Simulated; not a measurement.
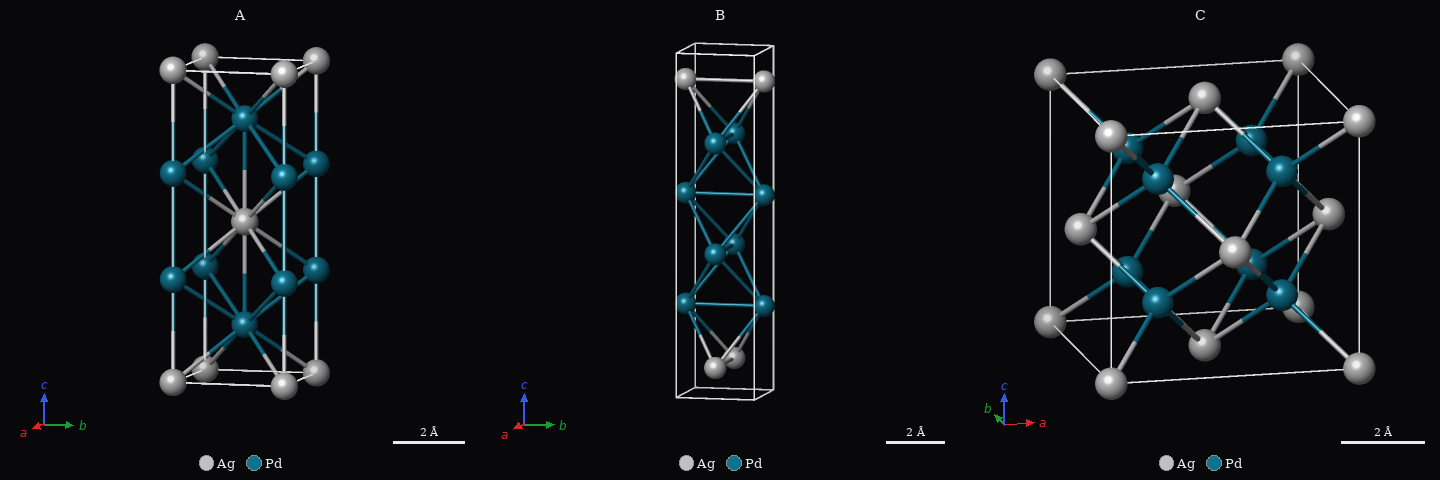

Three structures of AgPd₂, each relaxed to rest (conventional cells in solid outline, small ones repeated, each panel with its own scale). Method: DFT PBE, scalar-relativistic, plane waves, PAW, without spin polarisation.

Question: What are the structures shown?

Answer: A: 6 atoms a cell on a body-centred tetragonal lattice, I4/mmm; B: 6 atoms a cell on a primitive tetragonal lattice, P4/nmm; C: fluorite (CaF₂ type), Fm-3m.

Question: Rank them by energy, lowest first.

Answer: B, then A (+56 meV/atom) and C (+504 meV/atom), energies at zero smearing.

Question: Collect the results in a table.

Answer:
| panel | structure | E − E(lowest) (meV/atom) | volume (Å³/atom) | gap (eV) |
| --- | --- | --- | --- | --- |
| B | P4/nmm | 0 | 16.1 | metal |
| A | I4/mmm | 56 | 16.3 | metal |
| C | Fm-3m | 504 | 19.4 | metal |

Some of these may be structure types tried for this composition rather than known phases, and the most stable form need not be among them. Gaps are taken on the k-mesh or band path of each run.

Time and hardware: 3 timed runs behind this (PBE cell relaxation; inputs of 3 to 6 atoms) took 36 to 49 s of wall time each, on 1 to 2 threads of various AMD EPYC, Arm Neoverse and Intel Xeon processors. The hosts were shared, and the program was a development build.
